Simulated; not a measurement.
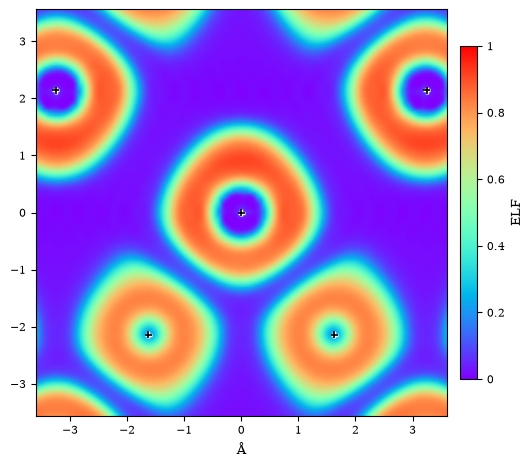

The electron localisation function on a plane through atoms (crosses mark nuclei in the plane).

Theory: DFT r2SCAN, scalar-relativistic, plane waves, PAW.

Candidates:
A. SiNi, a = 5.19 Å, b = 3.41 Å, c = 5.71 Å, α = 90.00°, β = 90.00°, γ = 90.00°. Space group Pnma; changed on purpose from its base cell (volume × 1.06, shape and atoms relaxed); computed pressure about −9 GPa in this cell; computed without spin polarisation.
B. Rh, a = 3.76 Å, b = 3.76 Å, c = 3.76 Å, α = 90.00°, β = 90.00°, γ = 90.00°. Space group Fm-3m; changed on purpose from its base cell (volume × 0.97); computed pressure about 9 GPa in this cell; computed without spin polarisation.
C. BaO, a = 3.70 Å, b = 3.70 Å, c = 6.50 Å, α = 90.00°, β = 90.00°, γ = 120.00°. Space group P6₃/mmc; a structure from a database of computed crystals, not necessarily the ambient phase; changed on purpose from its base cell (volume × 0.94, shape and atoms relaxed); computed pressure about 5 GPa in this cell.

Which candidate gave the map?

Candidate C: BaO on the (110) plane of the conventional cell, which holds Ba and O. Ba–O (2.69 Å): the ELF is about 0.15 at the midpoint; an ionic contact with no shared pair.

Wall times: r2SCAN single point, 8.9 s on one thread; r2SCAN fixed-volume relaxation (2 runs, 4 to 8 atoms), 8.4 to 40 s each on 2 to 8 threads. The processor wasn't recorded. The times give a sense of scale, and aren't a controlled comparison. The program was a development build.
